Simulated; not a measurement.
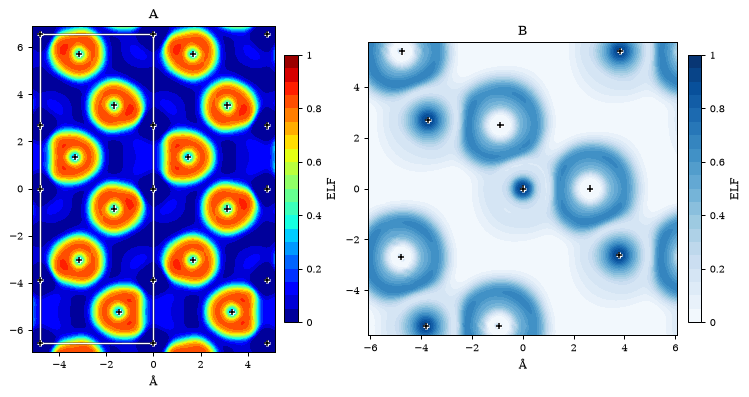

The ELF of 2 systems, each on a plane through atoms (crosses mark nuclei in the plane).

The calculation used DFT PBE, scalar-relativistic, plane waves, PAW.

System 1: Cd₁₅CuTe₁₆ (cell charge −1, with a compensating background) (cell with a defect), the (001) plane of the calculation cell. Computed without spin polarisation.

```cif
data_structure
_symmetry_space_group_name_H-M 'P 1'
_symmetry_Int_Tables_number 1
_cell_length_a 11.4662
_cell_length_b 11.4662
_cell_length_c 11.4662
_cell_angle_alpha 109.471
_cell_angle_beta 109.471
_cell_angle_gamma 109.471
_cell_volume 1160.49
loop_
_atom_site_label
_atom_site_type_symbol
_atom_site_fract_x
_atom_site_fract_y
_atom_site_fract_z
_atom_site_occupancy
Cu1 Cu 0.00000 0.00000 0.00000 1
Cd1 Cd 0.00000 0.75745 0.24906 1
Cd2 Cd 0.24906 0.75745 0.00000 1
Cd3 Cd 0.00000 0.50000 0.50000 1
Cd4 Cd 0.24255 0.49162 0.24255 1
Cd5 Cd 0.50000 0.50000 0.00000 1
Cd6 Cd 0.00000 0.24906 0.75745 1
Cd7 Cd 0.24255 0.24255 0.49162 1
Cd8 Cd 0.49162 0.24255 0.24255 1
Cd9 Cd 0.75745 0.24906 0.00000 1
Cd10 Cd 0.24906 0.00000 0.75745 1
Cd11 Cd 0.50000 0.00000 0.50000 1
Cd12 Cd 0.75745 0.00000 0.24906 1
Cd13 Cd 0.50838 0.75094 0.75094 1
Cd14 Cd 0.75094 0.75094 0.50838 1
Cd15 Cd 0.75094 0.50838 0.75094 1
Te1 Te 0.23059 0.00000 0.00000 1
Te2 Te 0.24883 0.74818 0.24883 1
Te3 Te 0.49935 0.75117 0.00000 1
Te4 Te 0.25182 0.50065 0.50065 1
Te5 Te 0.50065 0.50065 0.25182 1
Te6 Te 0.75117 0.49935 0.00000 1
Te7 Te 0.24883 0.24883 0.74818 1
Te8 Te 0.50065 0.25182 0.50065 1
Te9 Te 0.74818 0.24883 0.24883 1
Te10 Te 0.00000 0.23059 0.00000 1
Te11 Te 0.49935 0.00000 0.75117 1
Te12 Te 0.75117 0.00000 0.49935 1
Te13 Te 0.00000 0.00000 0.23059 1
Te14 Te 0.76941 0.76941 0.76941 1
Te15 Te 0.00000 0.75117 0.49935 1
Te16 Te 0.00000 0.49935 0.75117 1
```

System 2: Al₂O₃, the (010) plane of the conventional cell. Space group R-3c; a structure from a database of computed crystals, not necessarily the ambient phase.

```xyz
30
Lattice="4.8086 0.0000 0.0000 -2.4043 4.1644 0.0000 0.0000 0.0000 13.1247" Properties=species:S:1:pos:R:3 pbc="T T T"
Al    0.0000    2.7763    4.1283
Al    0.0000    0.0000    8.5031
Al    2.4043    1.3881   12.8781
Al    2.4043    1.3881    2.4341
Al    0.0000    2.7763    6.8090
Al    0.0000    0.0000   11.1840
Al    0.0000    0.0000    1.9408
Al    2.4043    1.3881    6.3158
Al    0.0000    2.7763   10.6906
Al    0.0000    2.7763    0.2466
Al    0.0000    0.0000    4.6216
Al    2.4043    1.3881    8.9965
O     0.9321    1.3881    1.0937
O    -1.4722    2.7763    5.4687
O     3.3364    0.0000    9.8436
O     1.6682    2.8894    3.2812
O     1.6682    0.1131    7.6561
O    -0.7361    1.5013   12.0311
O     3.1404    2.6631    1.0937
O     0.7361    4.0512    5.4687
O     0.7361    1.2750    9.8436
O     3.1404    0.1131    1.0937
O     0.7361    1.5013    5.4687
O    -1.6682    2.8894    9.8436
O    -0.7361    1.2750    3.2812
O     1.6682    2.6631    7.6561
O    -0.7361    4.0512   12.0311
O     1.4722    0.0000    3.2812
O     3.8765    1.3881    7.6561
O     1.4722    2.7763   12.0311
```

> Match each panel to its system.

Panel A is system 2, Al₂O₃: the plane holds Al and O. Al–O (1.87 Å): the ELF peaks at about 0.85 in the valence shell of O, 0.7 Å from its nucleus, and is about 0.80 at the midpoint. Panel B is system 1, Cd₁₅CuTe₁₆: the plane holds Cu, Cd and Te. Cu–Te (2.64 Å): the ELF is about 0.55 at the midpoint.

Wall times: PBE cell relaxation (10 atoms), 4.1 s on 8 threads of Arm Neoverse V2; PBE relaxation (32 atoms), 97 s on 8 threads of Arm Neoverse V1. Launch command: `dft run input.yaml --threads 8 --pin off --max-ram 16384MiB --backend cpu --events-out ev --progress --plain --runs-dir out`. This isn't a like-for-like benchmark. The hosts were shared, and the program was a development build.
